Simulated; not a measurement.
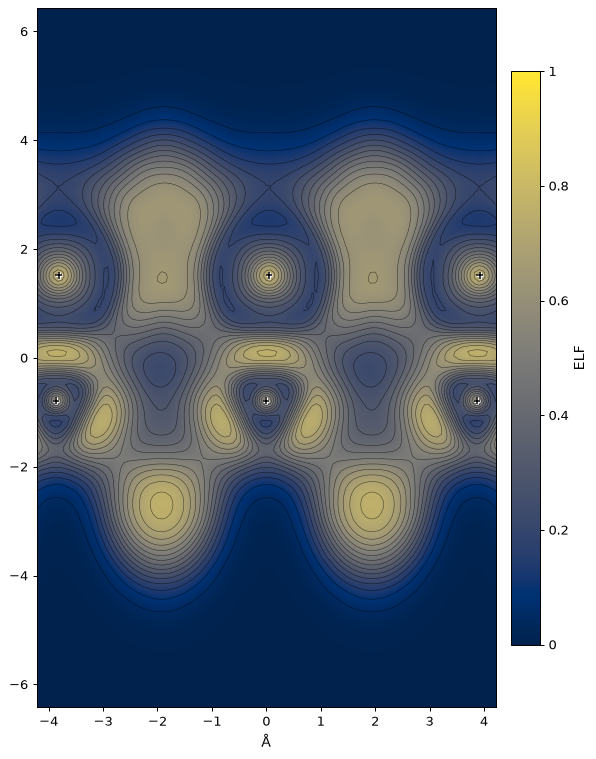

The electron localisation function on a plane through atoms (crosses mark nuclei in the plane).

Method: DFT PBE, scalar-relativistic, plane waves, PAW.

Candidates:
A. Si (slab), a = 3.87 Å, b = 3.87 Å, c = 29.07 Å, α = 90.00°, β = 90.00°, γ = 120.00°. Not relaxed (largest force component 0.7 eV/Å).
B. Si₂Ni (slab), a = 3.87 Å, b = 3.87 Å, c = 28.14 Å, α = 90.00°, β = 90.00°, γ = 120.00°. Not relaxed (largest force component 0.7 eV/Å); computed without spin polarisation.
C. Al₃Cu, a = 2.81 Å, b = 2.81 Å, c = 7.60 Å, α = 90.00°, β = 90.00°, γ = 90.00°. Space group P4/mmm; a structure from a database of computed crystals, not necessarily the ambient phase; changed on purpose from its base cell (uniaxial strain along c, a, b and atoms relaxed: -1.0 %); computed without spin polarisation.

Which candidate gave the map?

Candidate B: Si₂Ni on the (010) plane of the calculation cell, a cut from vacuum to vacuum, which holds Si and Ni. Si–Ni (2.30 Å): the ELF peaks at about 0.75 in the valence shell of Si, 0.9 Å from its nucleus, and is about 0.55 at the midpoint.

Wall times: PBE single point (2 runs, 6 atoms), 8.7 to 16 s each on 4 threads of Intel Xeon Platinum 8259CL (Skylake/Cascade Lake); PBE cell relaxation (4 atoms), 33 s on one thread of Intel Xeon 6975P-C (Granite Rapids). The times give a sense of scale, and aren't a controlled comparison. The hosts were shared, so the times are rough. The program was a development build.
